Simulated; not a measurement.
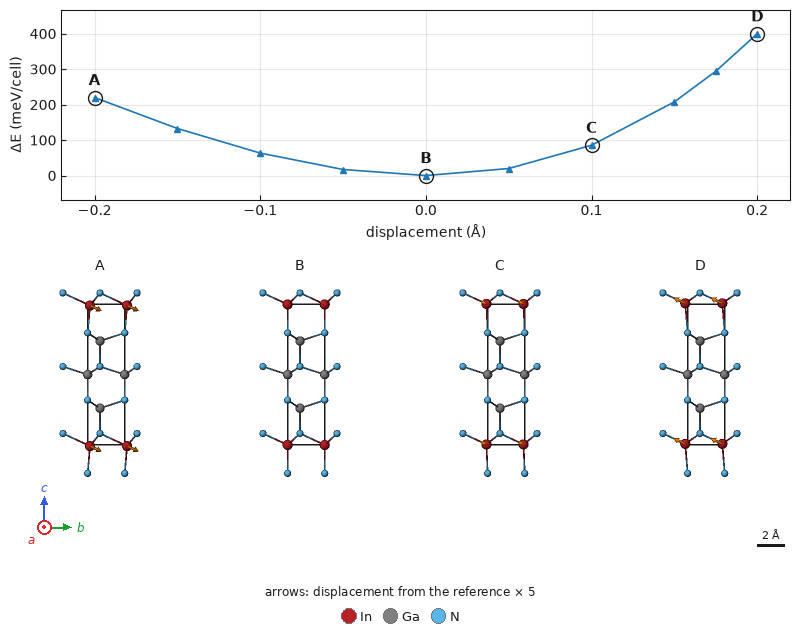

Crystalline InGa₃N₄ (P3m1): the whole In sublattice is shifted rigidly, towards the nearest copy of atom 5 (N) at 2.079 Å, all else fixed. The lettered frames are marked on the plot. The picture is a ball-and-stick view of the cell of the calculation, repeated 1 × 1 × 1 with one cell outlined, seen along the a axis. Orange arrows: displacements from the reference.

Method: DFT PBEsol, scalar-relativistic, plane waves, PAW. (plane-wave cutoff 420 eV; k-point mesh 12 × 12 × 4; occupations gaussian; smearing width 0.05 eV; no spin polarisation). Energies (free energies at the smearing named) are counted from the relaxed crystal.

Describe the profile.

The lowest computed point lies at the displacement 0.00 Å (0 meV/cell). At the ends of the scan the energy is 220 meV/cell (−0.20 Å) and 400 meV/cell (0.20 Å). The curvature at zero is about 15 eV/Å² per cell. The well is lopsided: at ±0.200 Å the energy is 1.8 times higher on the positive side. At the highest point the shortest interatomic distance is 1.88 Å, against 1.92 Å in the reference. The distortion takes the space group from P3m1 to Cm.

Cost: 10 of the runs behind this (PBEsol single point; inputs of 8 atoms) took 10 to 21 s of wall time each (median 11 s), on 2 threads of AMD EPYC 9R45 (Zen 5) or Arm Neoverse V1. Launch command: `dft run input.yaml --threads 2 --pin off --max-ram 5120MiB --backend cpu --events-out ev --progress --plain --runs-dir out`. The hosts were shared, and the program was a development build.
